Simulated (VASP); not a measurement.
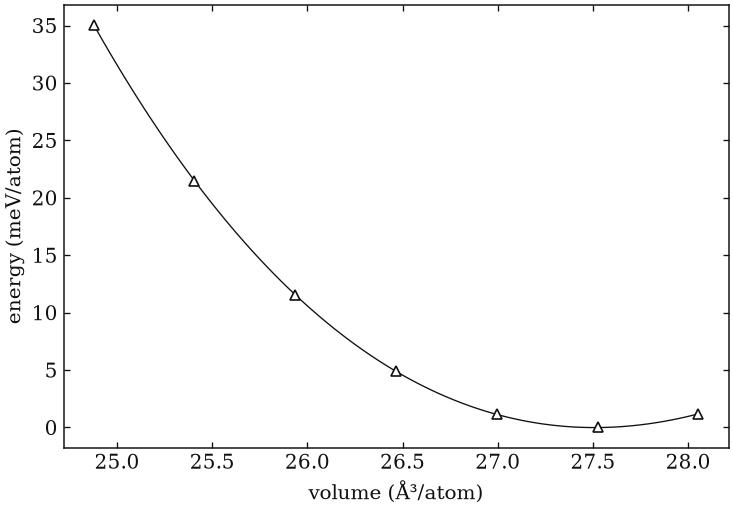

The plot gives the computed energy against volume.

How it was computed, with VASP 6.6.1: plane-wave DFT, no spin polarisation; energies at scaled volumes of the given cell, shape and fractions fixed, counted from the fit's minimum, third-order Birch-Murnaghan fit. Level: PBE.

### For which of these solids was it computed?
A. LuAs, Fm-3m (No. 225)
B. CaHg, Pm-3m (No. 221)
C. Se, P3_121 (No. 152)

B, CaHg: energy from 0.00 meV/atom to 35.03 meV/atom, V0 27.51 Å³/atom, B0 36.8 GPa. The others give: LuAs, energy from 0.11 meV/atom to 36.22 meV/atom, V0 23.22 Å³/atom, B0 79.4 GPa; Se, energy from 0.17 meV/atom to 63.66 meV/atom, V0 28.72 Å³/atom, B0 49.9 GPa.

For CaHg, limits of the calculation: spin-orbit coupling left out, heavy elements.

For Se, limits of the calculation: the atomic fractions, and in a volume scan the shape, are frozen while scaling, which makes layered, chain and framework solids too stiff.

Time and hardware: 23 timed runs behind this (inputs of 2 to 3 atoms) took 9.5 s to 4.5 min of wall time each (median 33 s), on one MPI rank of Intel Xeon Platinum 8488C (Sapphire Rapids) or Intel Xeon Platinum 8559C (Emerald Rapids). The hosts were shared with other jobs, which can slow a run.
